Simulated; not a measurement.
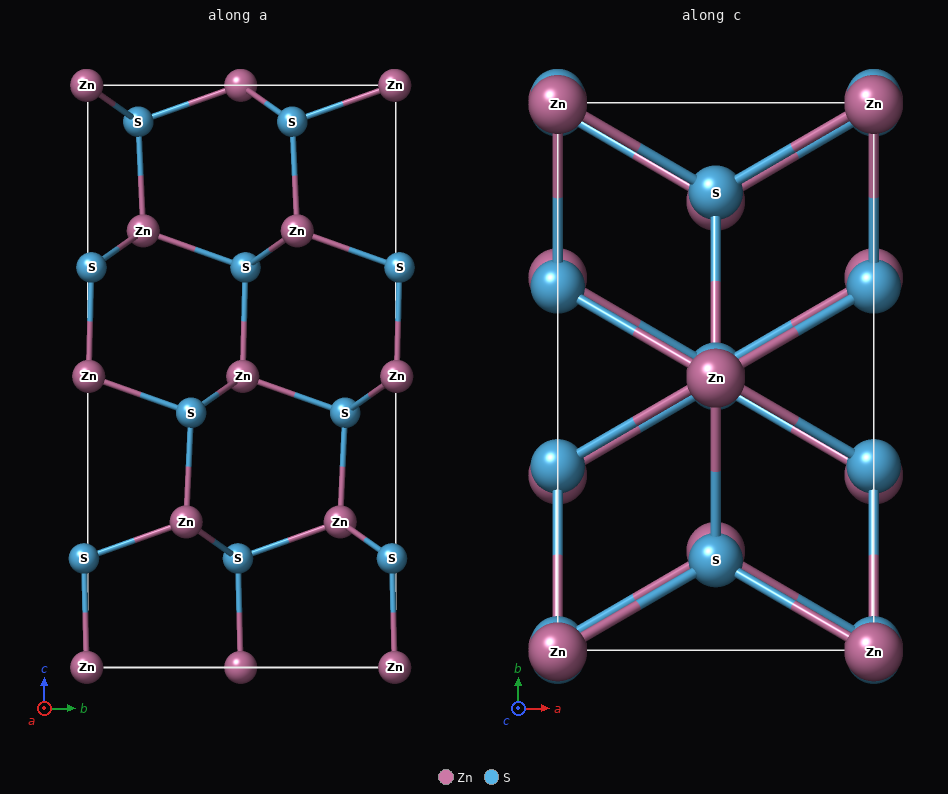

View along the a axis and along the c axis, drawn as a ball-and-stick model. Thin lines show the conventional unit cell, with boundary atoms drawn in all their periodic places.

ZnS, space group Cmc2_1 (No. 36), a = 3.81 Å, b = 6.60 Å, c = 12.47 Å, α = 90.00°, β = 90.00°, γ = 90.00°.

Method used: DFT r2SCAN, scalar-relativistic, plane waves, PAW. It ran with a kinetic-energy cutoff of 500 eV, k-points about 0.32 Å⁻¹ apart, Gaussian smearing of 0.05 eV, no spin polarisation.

### Classify it as metallic or gapped, with the value.

A semiconductor at this level, with a gap of 2.73 eV on the k-mesh (the true edges may lie between mesh points, so the gap can be somewhat smaller).

### State the hydrostatic pressure.

The computed pressure is 0.0 GPa, close to zero.

Provenance: a structure as deposited in the Crystallography Open Database. The cell was then strained or its atoms displaced on purpose. The program was used for an electronic-structure calculation on it.

Time and hardware: a run of the r2SCAN single point behind this (8 atoms in its input) took 10 s on 2 threads of Intel Xeon 6975P-C (Granite Rapids), with a peak memory of 0.79 GiB. The host was shared, so the time is rough. The program was a development build.
